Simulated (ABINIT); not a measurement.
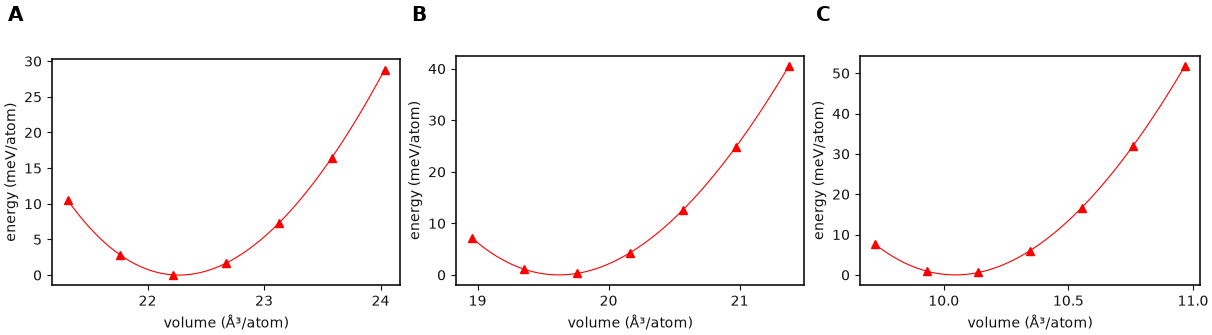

Each panel shows the energy against volume for one of these solids: AlAs, F-43m (No. 216); Si, Fd-3m (No. 227); SiC, F-43m (No. 216).

Method: plane-wave DFT, no spin polarisation; energies at scaled volumes of the given cell, shape and fractions fixed, counted from the fit's minimum, third-order Birch-Murnaghan fit (ABINIT 10.8.3). Level: LDA.

> Match the panels to the solids.

A is AlAs (energy from 0.03 meV/atom to 28.81 meV/atom, V0 22.27 Å³/atom, B0 75.8 GPa); B is Si (energy from 0.30 meV/atom to 40.47 meV/atom, V0 19.62 Å³/atom, B0 96.3 GPa); C is SiC (energy from 0.61 meV/atom to 51.71 meV/atom, V0 10.05 Å³/atom, B0 225 GPa).

For AlAs, limits of the calculation: pressures at fixed basis lie under the slope of the energies.

For Si, limits of the calculation: pressures at fixed basis lie under the slope of the energies.

For SiC, limits of the calculation: pressures at fixed basis lie under the slope of the energies; the cutoff is too low for a sound stress, which is left out.

Time and hardware: 3 timed runs behind this (LDA equation of state; inputs of 2 atoms) took 28 to 59 s of wall time each, on one thread of AMD EPYC 9R45 (Zen 5) or Arm Neoverse V1. Launch command: `abinit run.abi > log 2>&1`. The hosts were shared with other jobs, which can slow a run.
